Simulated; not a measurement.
System: Sn₂Pt, space group Fm-3m (No. 225).

Starting cell:
```yaml
crystal:
  lattice:
    - [0.00000, 3.27648, 3.27648]
    - [3.27648, 0.00000, 3.27648]
    - [3.27648, 3.27648, 0.00000]
  atoms:
    - { symbol: Sn, position: [0.25000, 0.25000, 0.25000] }
    - { symbol: Sn, position: [0.75000, 0.75000, 0.75000] }
    - { symbol: Pt, position: [0.00000, 0.00000, 0.00000] }
```

Computed with an electronic-structure code: plane-wave density functional theory, PAW datasets, Methfessel-Paxton smearing 0.2 eV: resistivity and Hall coefficient from the Boltzmann equation with scattering by harmonic phonons alone, displaced supercell. Level: PBE, no spin polarisation.

PAW set soft_2; wave cutoff 420 eV; k mesh 10×10×10; supercell (2, 2, 2); fine mesh 20×20×20.

The resistivity zz equals the resistivity xx.

Predict the resistivity xx and Hall coefficient against temperature. The temperature takes the values 50, 100, 200, 300, 500 K.

The resistivity xx rises from 1.3 μΩ·cm at temperature 50 K to 22.2 μΩ·cm at 500 K. The Hall coefficient falls from 32.53 ×10⁻¹¹ m³/C at temperature 50 K to 21.76 ×10⁻¹¹ m³/C at 500 K. The transport lambda xx is 0.376. The transport lambda zz is 0.376.

| temperature (K) | resistivity xx (μΩ·cm) | Hall coefficient (×10⁻¹¹ m³/C) |
| --- | --- | --- |
| 50 | 1.3 | 32.53 |
| 100 | 3.9 | 24.93 |
| 200 | 8.6 | 22.45 |
| 300 | 13.1 | 21.99 |
| 500 | 22.2 | 21.76 |

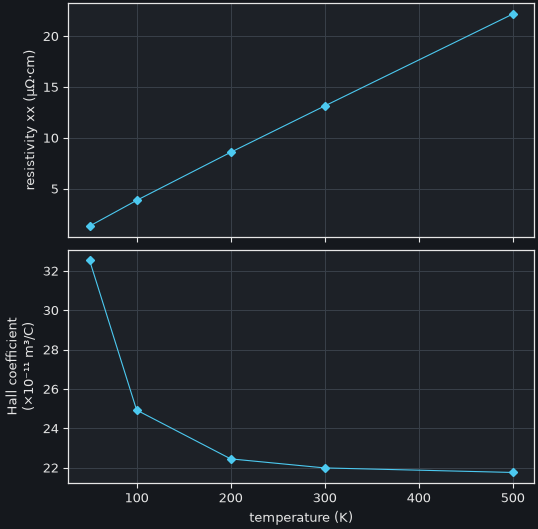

Limits of the calculation: no spin-orbit coupling, which matters for these elements; not converged in the fine mesh; small supercell, couplings not converged in it.

Cost: the PBE phonon run behind this took 3.1 min (wall time) on 8 threads of Intel Xeon Platinum 8259CL (Skylake/Cascade Lake), with a peak memory of 6 GiB. The command was `dft run input.yaml --threads 8 --pin off --max-ram 15360MiB --backend cpu --events-out ev --progress --plain --runs-dir out`. The host was shared, so the time is rough. The program was a development build.
